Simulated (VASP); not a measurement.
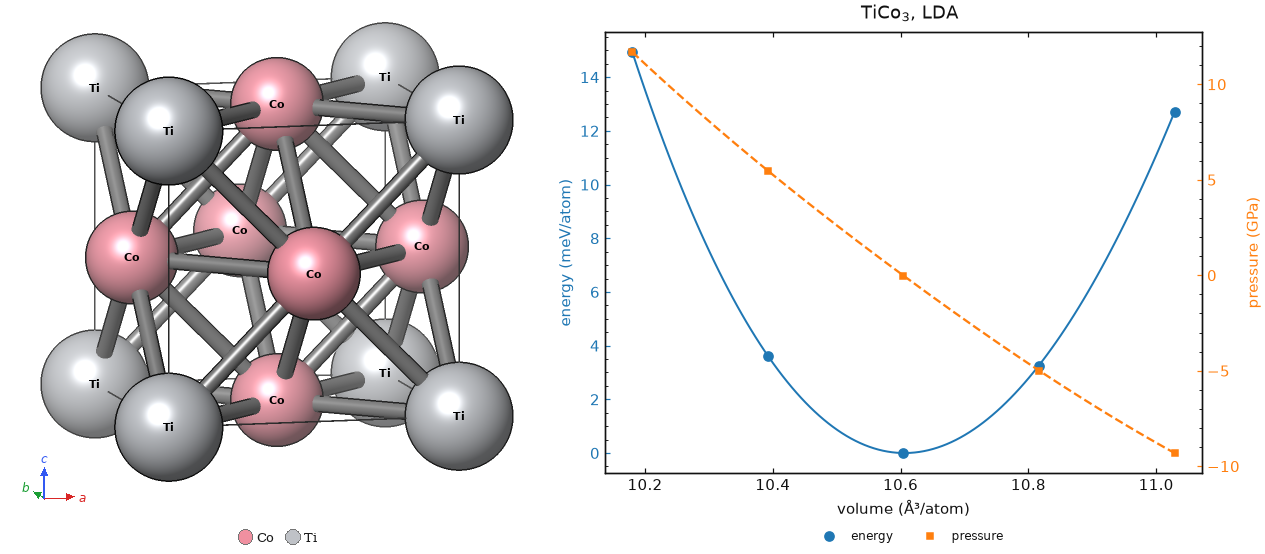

The figure shows the energy and pressure against volume for TiCo₃, space group Pm-3m (No. 221). The conventional cell is drawn beside the plot.

Cell as given: a = 3.488 Å, b = 3.488 Å, c = 3.488 Å, α = 90.00°, β = 90.00°, γ = 90.00°; 4 atoms.

Method: plane-wave DFT, collinear spins; energies at scaled volumes of the given cell, shape and fractions fixed, counted from the fit's minimum, third-order Birch-Murnaghan fit (VASP 6.6.1). Level: LDA, collinear spin.

```
       setting                                 value
        k mesh                                 8×8×8
   occupations                           Fermi–Dirac
smearing width                               0.05 eV
    potentials  VASP PAW LDA potentials, recommended
   wave cutoff                                520 eV
```

How stiff is the solid, and where is its volume at rest?

Answer. A third-order Birch–Murnaghan fit gives V0 = 10.61 Å³/atom, B0 = 260 GPa and B′ = 4.5.

What does the pressure do across the range?

Answer. It falls from 11.68 GPa at volume 10.18 Å³/atom to −9.31 GPa at 11.03 Å³/atom, and changes sign near 10.60 Å³/atom.

Cost: 6 timed runs behind this (LDA equation of state; inputs of 4 atoms) took 27 s to 2.6 min of wall time each (median 33 s), on 2 MPI ranks of Intel Xeon 6975P-C (Granite Rapids). Launch command: `mpirun -np 2 vasp_std > vasp.out`. The hosts were shared, so the times are rough.
